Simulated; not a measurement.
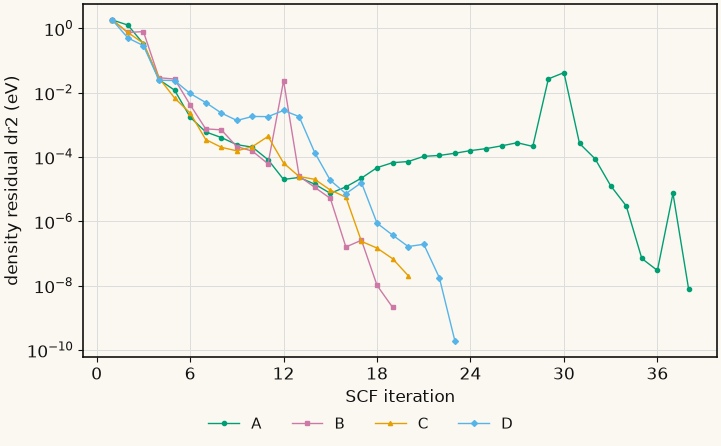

The same cell was run with different SCF settings; each curve is one run.
System: FeCo3 (Pm-3m, 4 atoms in the cell).
Method: DFT PBEsol, scalar-relativistic, plane waves, PAW; cutoff 420 eV, 12×12×12 k-mesh, Gaussian smearing of 0.1 eV, collinear spins.

A: mixing beta: 0.05
B: preconditioner: kerker
C: mixing history: 2 steps
D: preconditioner: kerker_dos

Which runs converged, and in how many iterations?

Answer. Run B converged in 19 iterations. Run C converged in 20 iterations. Run D converged in 23 iterations. Run A converged in 38 iterations.

The converged runs agree in energy within 1 meV per atom.

Time and hardware: 4 timed runs behind this (PBEsol single point; inputs of 4 atoms) took 26 to 46 s of wall time each, on one thread of virtual AMD Turin (Zen 5). The hosts were shared with other jobs. The program was a development build.
